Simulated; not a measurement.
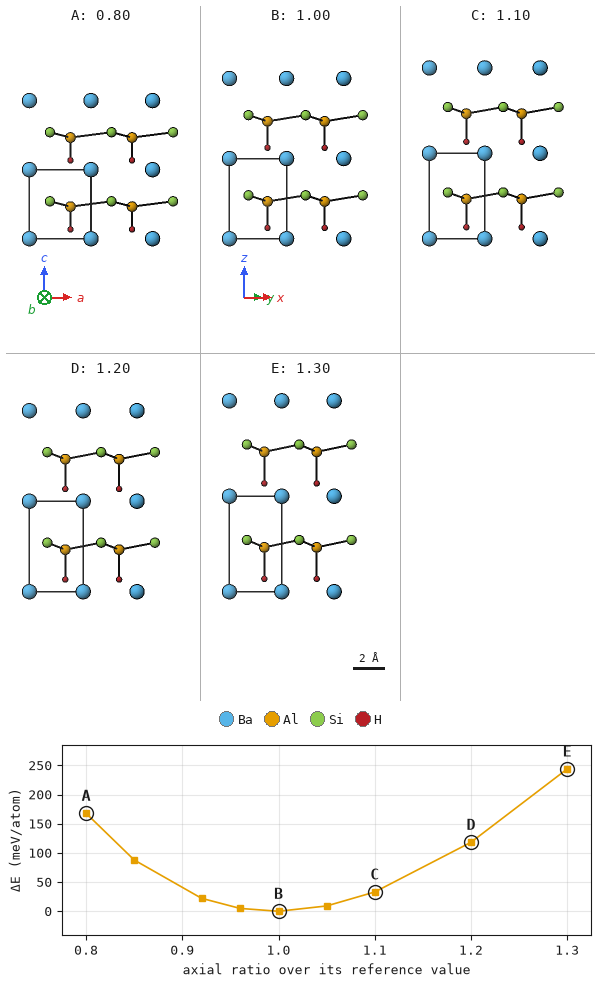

Crystalline BaAlSiH (P3m1): the ratio of the cell's length along z to its lengths across, counted as 1 for the reference, is changed at fixed volume (a c/a path), with the atoms kept at their fractional coordinates. x, y and z are the Cartesian axes of the input. The lettered frames are marked on the plot. A ball-and-stick model of the cell of the calculation, repeated 2 × 1 × 2 with one cell outlined, seen along the b axis.

Theory: DFT PBEsol, scalar-relativistic, plane waves, PAW. (plane-wave cutoff 420 eV; k-point mesh 9 × 9 × 6; occupations gaussian; smearing width 0.05 eV; no spin polarisation). Energies (free energies at the smearing named) are counted from the cell as listed in its source, which wasn't relaxed.

> Describe the profile.

The lowest computed point lies at the relative ratio 1.00 (0.0 meV/atom). At the ends of the scan the energy is 167.9 meV/atom (0.80) and 243.9 meV/atom (1.30). The unrelaxed reference is under a pressure of −2.2 GPa. The distortion keeps the space group P3m1. At the relative ratio 1.30 the cell of the drawing goes a 4.334 → 3.971 Å, b 4.334 → 3.971 Å, c 5.263 → 6.268 Å. The band gap on the mesh, 0.68 eV in the reference, closes at 1.30.

The computed points:

| axial ratio over its reference value | ΔE (meV/atom) |
| --- | --- |
| 0.80 | 167.9 |
| 0.85 | 87.9 |
| 0.92 | 22.3 |
| 0.96 | 4.9 |
| 1.00 | 0.0 |
| 1.05 | 9.1 |
| 1.10 | 33.0 |
| 1.20 | 118.2 |
| 1.30 | 243.9 |

Time and hardware: 9 of the runs behind this (PBEsol single point; inputs of 4 atoms) took 7.8 to 10 s of wall time each (median 9 s), on one thread (processor not recorded). The program was a development build.
